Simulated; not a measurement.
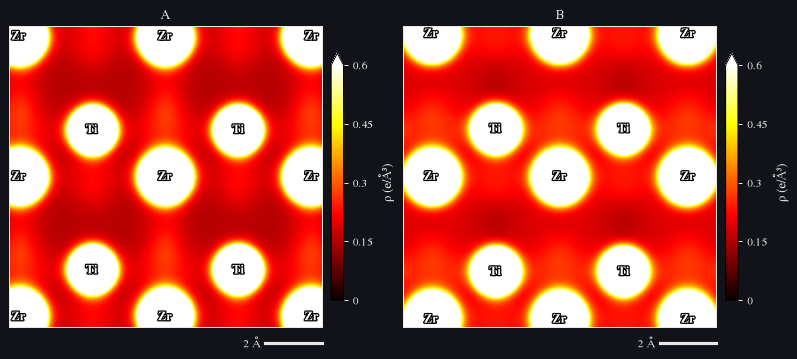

ZrTi. The valence electron density of two cells that differ in size and shape, on the (110) plane of each (indices in the axes of the calculation cell), at one length scale and on one colour scale; one has 16.8 and the other 18.5 Å³ an atom.

Computed with DFT LDA, scalar-relativistic, plane waves, PAW.

The density is the valence pseudo-density of a PAW calculation; it isn't the true density close to the nuclei.

The larger cell:

```
Zr Ti
1.0
     2.87150    0.00000    0.00000
    -1.43575    2.48679    0.00000
     0.00000    0.00000    5.19290
Zr Ti
1 1
Direct
  0.00000 0.00000 0.00000
  0.33333 0.66667 0.50000
```

The smaller cell: a = 2.922 Å, b = 2.922 Å, c = 4.552 Å, α = 90.00°, β = 90.00°, γ = 120.00°.

**Which is the denser cell? Describe the effect of the change.**

Panel B is the smaller cell, by 9 % in volume. From the larger cell to the smaller, Zr–Ti goes from 3.08 to 2.83 Å, and the density at its midpoint from 0.18 to 0.23 e/Å³, the ELF there from 0.25 to 0.15; the pressure goes from 2.3 to 17 GPa.

Of two timed runs behind this (LDA single point; inputs of 2 atoms), the shorter took 33 s of wall time and the longer 34 s, on one thread of Arm Neoverse N1. The hosts were shared, so the times are rough. The program was a development build.
